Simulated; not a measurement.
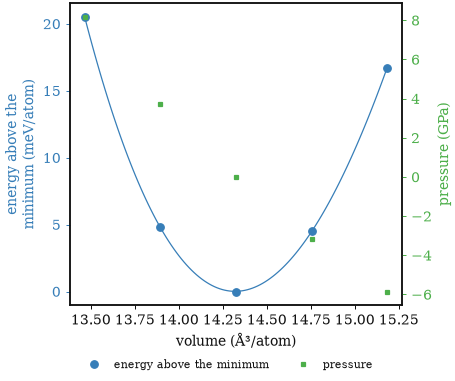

The figure shows the energy above the minimum and pressure against volume for TiZn₃, space group Pm-3m (No. 221).

Structure:
```cif
data_structure
_symmetry_space_group_name_H-M 'P 1'
_symmetry_Int_Tables_number 1
_cell_length_a 3.8552
_cell_length_b 3.8552
_cell_length_c 3.8552
_cell_angle_alpha 90.000
_cell_angle_beta 90.000
_cell_angle_gamma 90.000
_cell_volume 57.30
loop_
_atom_site_label
_atom_site_type_symbol
_atom_site_fract_x
_atom_site_fract_y
_atom_site_fract_z
_atom_site_occupancy
Ti1 Ti 0.00000 0.00000 0.00000 1
Zn1 Zn 0.00000 0.50000 0.50000 1
Zn2 Zn 0.50000 0.00000 0.50000 1
Zn3 Zn 0.50000 0.50000 0.00000 1
```

Method: third-order Birch-Murnaghan fit to density functional energies at scaled volumes of the given relaxed cell, shape and atoms relaxed at each volume (as far as symmetry leaves them free); energies count from the fitted minimum; plane waves with PAW datasets, Γ-centred k mesh. Level: PBEsol, no spin polarisation.

- wave cutoff: 420 eV
- k mesh: 10×10×10
- occupations: Gaussian
- smearing width: 0.1 eV

### What equilibrium volume and bulk modulus follow from the curve?

A third-order Birch–Murnaghan fit gives V0 = 14.32 Å³/atom, B0 = 115 GPa and B′ = 4.6.

### Read off the course of the pressure.

It falls from 8.16 GPa at volume 13.465 Å³/atom to −5.85 GPa at 15.184 Å³/atom, and changes sign near 14.32 Å³/atom.

### Is there a gap?

No, the levels on the k mesh show a metal at every point.

Caveats: no spin polarisation, a magnetic state may lie lower.

Cost: one of the runs behind this, the PBEsol cell relaxation (4 atoms in its input), took 32 s on one thread of Arm Neoverse V1, with a peak memory of 0.39 GiB. Launch command: `dft run input.yaml --threads 1 --pin off --max-ram 2560MiB --backend cpu --events-out ev --progress --plain --runs-dir out`. The host was shared with other jobs. The program was a development build.
